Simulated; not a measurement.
Input file:

```
crystal:
  lattice:
    - [3.9989578067, 0.0, 0.0]
    - [0.0, 3.9989578067, 0.0]
    - [0.0, 0.0, 3.9989578067]
  atoms:
    - { symbol: Ti, position: [0.5, 0.0, 0.5] }
    - { symbol: Ti, position: [0.5, 0.5, 0.0] }
    - { symbol: Ti, position: [0.0, 0.5, 0.5] }
    - { symbol: Al, position: [0.0, 0.0, 0.0] }
    - { symbol: "N", position: [0.5, 0.5, 0.5] }
basis:
  ecutwfc: 420
kpoints:
  mp_grid: { grid: [10, 10, 10] }
hamiltonian:
  xc: pbe
scf:
  occupations: { method: gaussian, width: 0.1 }
output:
  forces: true
  stress: true
  eigenvalues: true
  write_density: true
  write_potential: true
  elf: true
  volumetric_format: npy
```

Run with:

```sh
dft run input.yaml --threads 1 --pin off --max-ram 2560MiB --backend cpu --events-out ev --progress --plain --runs-dir out
```

Below, planes, directions and counts refer to the conventional cell (a = 4.00 Å, b = 4.00 Å, c = 4.00 Å, α = 90.00°, β = 90.00°, γ = 90.00°).

Space group Pm-3m; a structure from a database of computed crystals, not necessarily the ambient phase; changed on purpose from its base cell (volume × 0.91); computed pressure about 19 GPa in this cell; computed without spin polarisation.

Method: DFT PBE, scalar-relativistic, plane waves, PAW.

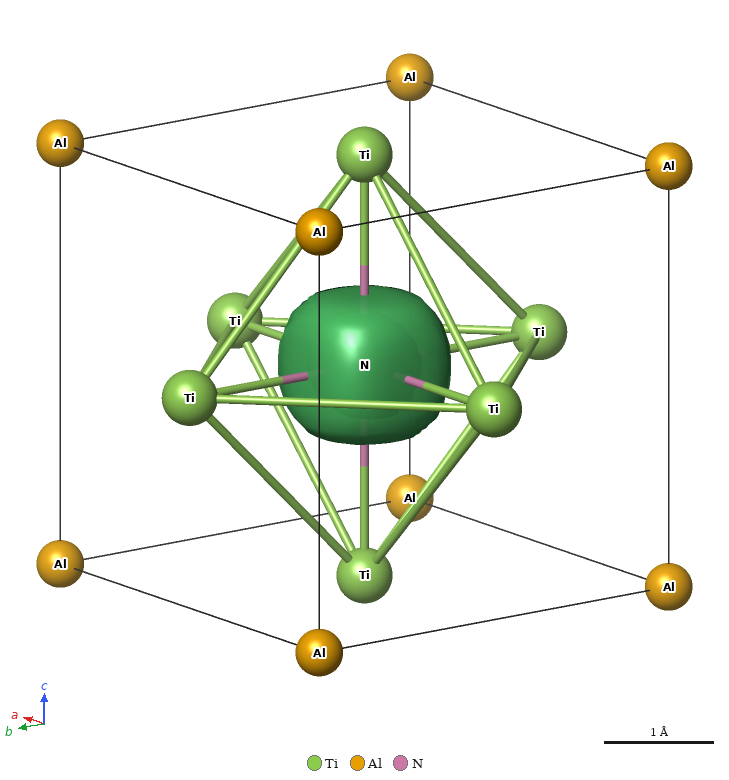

Ti3AlN. Isosurface of the ELF at 0.75 (green), seen at an oblique angle. Only the valence region is drawn (cores and ρ < 0.01 e/Å³ removed). Sticks mark near contacts.

In a PAW calculation such maps are meaningful between the atoms, not at the nuclei.

Question: Where are the electrons localised?

Answer: At this value the surface marks out one region wrapped around N (its valence shell), counted in one cell of 5 atoms. Regions shared between cells count once.

Values along some short contacts:
Ti–N (2.00 Å): the ELF peaks at about 0.80 in the valence shell of N, 0.6 Å from its nucleus, and is about 0.15 at the midpoint: no localised pair shows between them. Ti–Ti (2.83 Å): the ELF is about 0.20 at the midpoint; no localised pair shows between them.

Time and hardware: the PBE single point behind this (5 atoms in its input) took 8.6 s on one thread of Intel Xeon Platinum 8259CL (Skylake/Cascade Lake). The host was shared, so the time is rough. The program was a development build.
